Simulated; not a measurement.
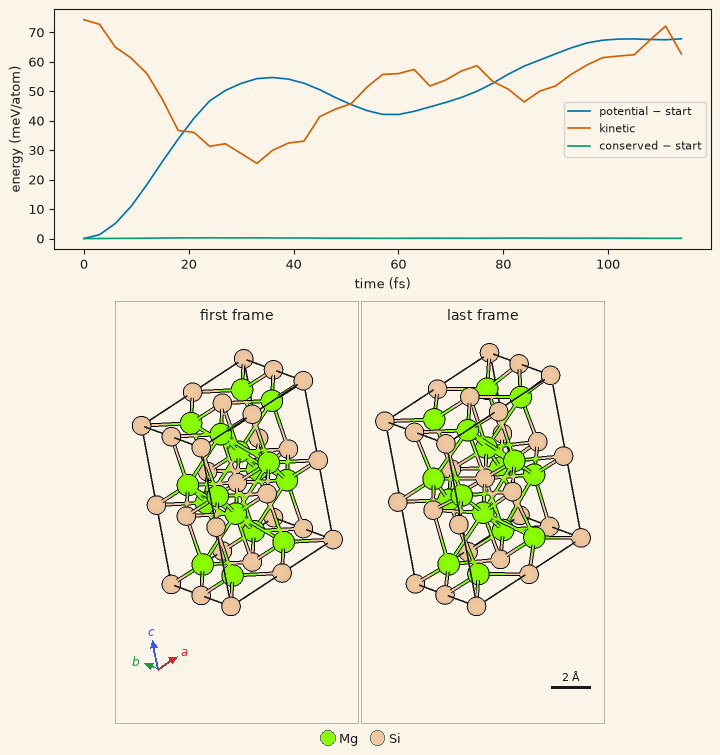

First-principles dynamics of a 24-atom cell of Mg₂Si (built on the database structure type), 114 fs long. A ball-and-stick model of the reduced simulation cell, seen slightly off an axis. Bonds to atoms that aren't drawn are left out. Lengths and directions refer to the drawn axes.

Level of theory: DFT, PBE, plane waves, PAW. Settings: plane-wave cutoff 420 eV; k-point mesh 2 × 2 × 2; Fermi-Dirac smearing 0.052 eV; Langevin thermostat and barostat (NPT); set temperature 600 K; time step 3 fs.

Question: Is this trajectory numerically sound?

Answer: The conserved quantity stays between 0 and 0.25 meV per atom of its start. A straight-line fit has a slope that amounts to −0.022 meV per atom over 114 fs (under 0.1 % of the mean kinetic energy), and the ripple about it is 0.5 % of the kinetic energy's fluctuation. With a drift under 2 % and a ripple under 7 %, the integration is accurate. The run was cut off by its time limit after 38 steps. Over the second half the temperature averages 443 K (spread ±47 K). The potential energy still changes at the end, so equilibrium isn't shown. The potential energy in the second half lies on average 57.2 meV per atom above the first frame. The mean pressure there is −0.9 GPa. The volume ends +7.4 % from the start.

Cost: 7.6 min on 4 threads of Arm Neoverse N1 (shared host), peak memory 2 GiB.
